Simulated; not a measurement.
# Yb: single-point calculation (part 2 of 2)

Continued. System: Yb (P6₃/mmc, 2 atoms in the cell). Method: DFT, r2SCAN, PAW with the program's default frozen-core files, scalar-relativistic, spin-polarised; cutoff 500 eV, 9×9×5 k-mesh, Fermi–Dirac smearing of 0.08 eV, collinear spins. The structure derives from an entry of the Crystallography Open Database. Its volume is 0.94 times that of the source entry. It belongs to a series of runs on one base structure; here: volume scaled by 0.94, PAW files.

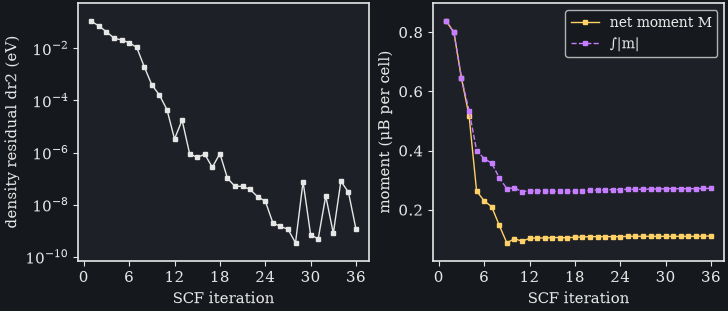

Figure 1. Convergence of the self-consistent field: density residual dr2 and magnetic moment against the SCF iteration. The residual falls unevenly and jumps up by a factor of two or more 5 times on the way down. The net moment goes from 0.8 to 0.1 μB per cell.

```
this state was not tested for a lower state beside it, because the mixer in use, unlike msr1, does not test its closes by its own steps (another_mixer; see scf.mixing.algorithm and scf.lower_state_search)
SCF converged after 36 iterations
Magnetization: 0.1107 μB (24.0553 up, 23.9447 down)
Absolute magnetization: 0.2736 μB (∫|ρ↑−ρ↓|, with the PAW one-centre terms)
Spin contamination: 0.0336 ħ² per cell (⟨S²⟩ above its minimum at these occupations)
Per-site moments (μB) at R_I (Å): [(0.029835622321012938, 1.5677871590517243), (0.029835622321012906, 1.5677871590517243)]
Free energy (F): -27611.650262 eV
Harris-Foulkes:  -27611.650262 eV  (|F-HF|=1.48e-9)
Internal energy: -27611.539035 eV  (E = F + TS)
E sigma→0 (E₀):  -27611.594649 eV
Entropy (-TS):   -0.111227 eV (-55.613 meV/atom)
Fermi energy:    9.588191 eV
--- Per-component energies (eV) ---
  E_band       = -73.979489
  E_kinetic    = 704.749770
  E_local      = -12933.897586  (includes V_loc(G=0)·N_el)
  E_nonlocal   = 1094.021710
  E_hartree    = 5624.530667
  E_xc         = -318.027322
  E_vxc        = -453.581704  (∫ρ·V_xc dr)
  E_paw        = -14728.528431  (= ΣΔE_a)
  E_vpaw       = 237.426197  (= ΣTr[D̂ρ^β])
  E_aug_tail   = 0.000003  (compensation charges beyond the density's cutoff)
  E_vtau       = 28.245708  (kinetic-family band-sum trace: ∫τ·v_τ [+ j·A + Jᵃ·Aᵃ] dr)
  E_ewald      = -7056.086259
  E_core_change = 1.698413  (= ΣΔE_core)
  E_smearing   = -0.111227  (= −TS)
  E_closure    = 0.000000  (closes the sum)
  Σ components = -27611.650262   (vs F -27611.650262, Δ=0.00e0)
--- Forces (eV/Å), atoms counted from 1 ---
  atom   1  Yb     0.00000000    -0.00000000    -0.00000000
  atom   2  Yb    -0.00000000     0.00000000     0.00000000
  max |Σ_I F_I| component: 0.00e0 eV/Å
--- Stress (GPa, compression-positive) ---
       -1.729303      -0.000000       0.000000
       -0.000000      -1.729303       0.000000
        0.000000       0.000000      -1.613264
  P = ⅓ Tr σ = -1.6906 GPa (-16.906 kbar)
--- Band table (eV; the first three rows and the last of 72) ---
  k-point 0 ↑: bands = ["-43.7631", "-43.7516", "-15.6406", "-15.4219", "-15.4219", "-15.3879", "-15.3879", "-15.3825", "4.3593", "7.9457", "9.0275", "9.0708", "9.0888", "9.0916", "9.1279", "9.1279", "9.1320", "9.1320", "9.1528", "9.1528", "9.1703", "9.1703", "9.1823", "9.1851", "9.5287", "12.6273", "12.6473", "12.6473", "13.2346", "13.2346"]
  k-point 1 ↑: bands = ["-43.7620", "-43.7527", "-15.6167", "-15.4186", "-15.4186", "-15.4079", "-15.3911", "-15.3911", "4.5808", "7.2646", "9.0586", "9.0654", "9.0983", "9.1156", "9.1156", "9.1200", "9.1367", "9.1367", "9.1518", "9.1518", "9.1823", "9.1823", "9.1826", "9.1849", "10.0017", "12.3440", "12.5806", "12.5806", "13.0633", "13.0633"]
  k-point 2 ↑: bands = ["-43.7591", "-43.7555", "-15.5533", "-15.4736", "-15.4102", "-15.4102", "-15.3997", "-15.3997", "5.2161", "6.1731", "9.0594", "9.0603", "9.1119", "9.1119", "9.1137", "9.1195", "9.1195", "9.1250", "9.1739", "9.1739", "9.1833", "9.1842", "9.1864", "9.1864", "10.8155", "11.6492", "12.5737", "12.5737", "12.7589", "12.7589"]
  k-point 35 ↓: bands = ["-43.7350", "-43.7350", "-15.5792", "-15.5792", "-15.5468", "-15.5244", "-15.4250", "-15.4250", "9.0347", "9.0347", "9.0979", "9.1007", "9.1184", "9.1184", "9.1235", "9.1235", "9.1342", "9.1449", "9.1762", "9.1762", "9.2270", "9.2270", "9.6682", "9.7231", "9.7231", "9.8853", "10.3258", "10.3258", "13.0167", "13.8512"]
--- Löwdin populations: 2 sites ---
  site symbol       q [e]    m [muB]
     0     Yb     23.9442     0.0523
     1     Yb     23.9442     0.0523
  spilling = 0.002323 (of n_electrons = 48.000000)
```

File populations.tsv
```
# site	symbol	l	j	q_up	q_dn
# orbitals = lowdin
# n_electrons = 48.000000
# spilling = 0.002323
# projection_atom_Yb: [Kr 4d10] 4f14 5s2 5p6 5d0 6s2
0	Yb	0_5S	-	0.977310	0.977365
0	Yb	0_6S	-	0.337742	0.341335
0	Yb	1_5P	-	2.983350	2.982691
0	Yb	2_5D	-	0.788551	0.750389
0	Yb	3_4F	-	6.911323	6.894187
1	Yb	0_5S	-	0.977310	0.977365
1	Yb	0_6S	-	0.337742	0.341335
1	Yb	1_5P	-	2.983350	2.982691
1	Yb	2_5D	-	0.788551	0.750389
1	Yb	3_4F	-	6.911323	6.894187
```

File v_z.tsv
```
# z_ang	v_es[eV]	v_tot_up[eV]	v_tot_dn[eV]
# format = dft-planar-average/11
# xc	r2scan
# density_cutoff_ev	2000
# datasets	Yb=:simpson_from_first_knot:soft:shift=0
# lattice	3.800696143	0.000000000	0.000000000
# lattice	-1.900348072	3.291499412	0.000000000
# lattice	0.000000000	0.000000000	6.255538932
# sites	2
# site	70	0.000000000	2.194332941	1.563884733
# site	70	1.900348072	1.097166471	4.691654199
0.000000	1.102241e1	3.399158e0	3.904438e0
0.130324	1.091613e1	3.227124e0	3.667404e0
0.260647	1.059223e1	2.920474e0	3.309629e0
0.390971	1.004294e1	2.377233e0	2.698654e0
0.521295	9.152737e0	1.339977e0	1.570795e0
0.651619	7.798938e0	-3.990361e-1	-2.658641e-1
0.781942	6.072617e0	-2.738369e0	-2.714056e0
0.912266	4.171997e0	-5.318444e0	-5.384922e0
1.042590	2.257980e0	-7.946205e0	-8.103006e0
1.172914	4.692160e-1	-1.033798e1	-1.055917e1
1.303237	-1.018532e0	-1.226938e1	-1.254746e1
1.433561	-2.011006e0	-1.352566e1	-1.383255e1
1.563885	-2.359735e0	-1.396539e1	-1.428885e1
1.694208	-2.011006e0	-1.352566e1	-1.383255e1
1.824532	-1.018532e0	-1.226938e1	-1.254746e1
1.954856	4.692160e-1	-1.033798e1	-1.055917e1
2.085180	2.257980e0	-7.946205e0	-8.103006e0
2.215503	4.171997e0	-5.318444e0	-5.384922e0
2.345827	6.072617e0	-2.738369e0	-2.714056e0
2.476151	7.798938e0	-3.990361e-1	-2.658641e-1
2.606475	9.152737e0	1.339977e0	1.570795e0
2.736798	1.004294e1	2.377233e0	2.698654e0
2.867122	1.059223e1	2.920474e0	3.309629e0
2.997446	1.091613e1	3.227124e0	3.667404e0
3.127769	1.102241e1	3.399158e0	3.904438e0
3.258093	1.091613e1	3.227124e0	3.667404e0
3.388417	1.059223e1	2.920474e0	3.309629e0
3.518741	1.004294e1	2.377233e0	2.698654e0
3.649064	9.152737e0	1.339977e0	1.570795e0
3.779388	7.798938e0	-3.990361e-1	-2.658641e-1
3.909712	6.072617e0	-2.738369e0	-2.714056e0
4.040036	4.171997e0	-5.318444e0	-5.384922e0
4.170359	2.257980e0	-7.946205e0	-8.103006e0
4.300683	4.692160e-1	-1.033798e1	-1.055917e1
4.431007	-1.018532e0	-1.226938e1	-1.254746e1
4.561330	-2.011006e0	-1.352566e1	-1.383255e1
4.691654	-2.359735e0	-1.396539e1	-1.428885e1
4.821978	-2.011006e0	-1.352566e1	-1.383255e1
4.952302	-1.018532e0	-1.226938e1	-1.254746e1
5.082625	4.692160e-1	-1.033798e1	-1.055917e1
5.212949	2.257980e0	-7.946205e0	-8.103006e0
5.343273	4.171997e0	-5.318444e0	-5.384922e0
5.473597	6.072617e0	-2.738369e0	-2.714056e0
5.603920	7.798938e0	-3.990361e-1	-2.658641e-1
5.734244	9.152737e0	1.339977e0	1.570795e0
5.864568	1.004294e1	2.377233e0	2.698654e0
5.994891	1.059223e1	2.920474e0	3.309629e0
6.125215	1.091613e1	3.227124e0	3.667404e0
```

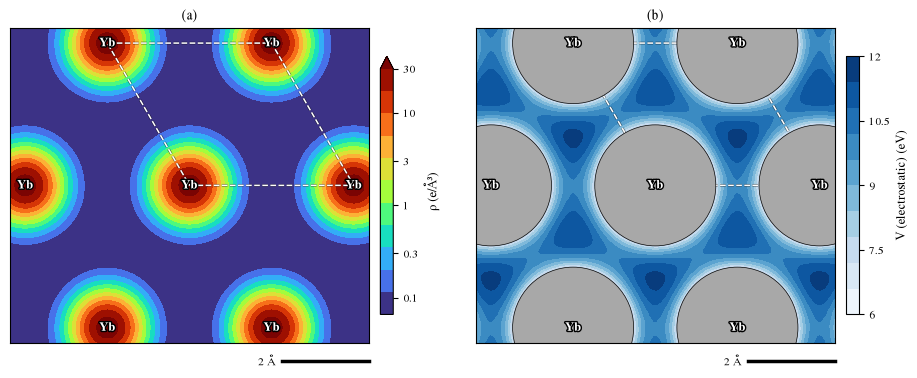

Figure 2. (a) valence pseudo-density; (b) electrostatic potential (local pseudopotential plus Hartree) felt by an electron on the (001) plane of the conventional cell. Grey discs, where drawn, cover atomic cores. Atoms in the plane: Yb. Yb–Yb (3.80 Å): ρ at the midpoint is about 0.07 e/Å³. Away from the nuclei the density in this plane falls to 0.07 e/Å³ at its lowest. Outside the cores the potential energy rises away from the atoms and is highest about 2.2 Å from the nearest atoms; outside the discs it spans about 5 eV, and its zero is arbitrary. The fields are those of the smooth PAW valence density.

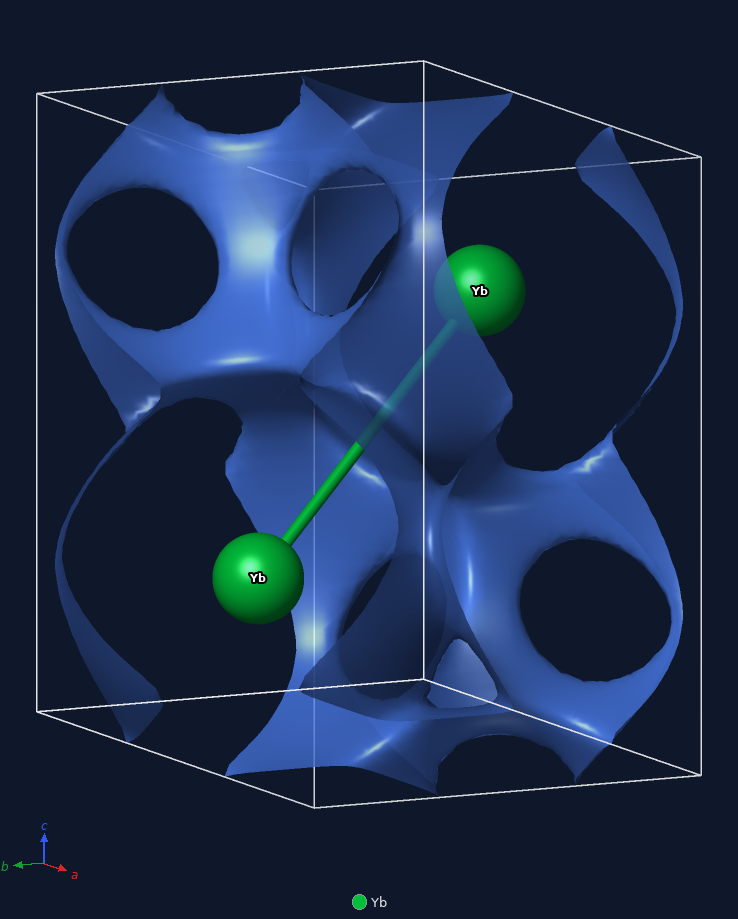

Figure 3. Isosurface of the electron localisation function at 0.4 (blue), seen at an oblique angle. Core shells and regions of very low density are left out. Sticks mark near contacts. The outline is the cell set on symmetry axes. The ELF exceeds this value in one network that runs through the whole crystal, counted in one cell of 2 atoms. Profiles from the grid: Yb–Yb (3.80 Å): the ELF is about 0.25 at the midpoint; no shared electron pair.

This output came from the following input.

Input file
```yaml
crystal:
  lattice:
    - [3.8006961432, 0.0, 0.0]
    - [-1.9003480716, 3.291499412, 0.0]
    - [0.0, 0.0, 6.2555389316]
  atoms:
    - { symbol: Yb, position: [0.3333333333, 0.6666666667, 0.25], spin: 1.0 }
    - { symbol: Yb, position: [0.6666666667, 0.3333333333, 0.75], spin: 1.0 }
magnetization:
  spin_polarized: true
kpoints:
  mp_grid: { grid: [9, 9, 5] }
scf:
  occupations: { method: fermi_dirac, width: 0.08 }
hamiltonian:
  xc: r2scan
  pseudopotentials: { kind: paw }
output:
  forces: true
  stress: true
  eigenvalues: true
  populations: true
  write_density: true
  write_potential: true
  elf: true
  volumetric_format: npy
```

Run as:
```bash
dft run input.yaml --threads 1 --pin off --max-ram 3072MiB --backend cpu --events-out ev --progress --plain --runs-dir out
```

Results in brief

```csv
quantity,value
outcome,converged
space group (tolerance 0.01 Å),P6₃/mmc (194)
electrons treated,48
free energy,−27611.6503 eV
Fermi energy,9.588 eV
net moment of the cell,0.11 μB
integrated absolute moment,0.27 μB
pressure,−1.69 GPa
largest force (length of the vector),under 0.001 eV/Å
hardware,"1 thread of Intel Xeon (Granite Rapids), 32 GiB of memory available, shared host"
wall time,39 s
peak memory,0.71 GiB
```

Remarks

Warnings of the run: no lower state was ruled out.
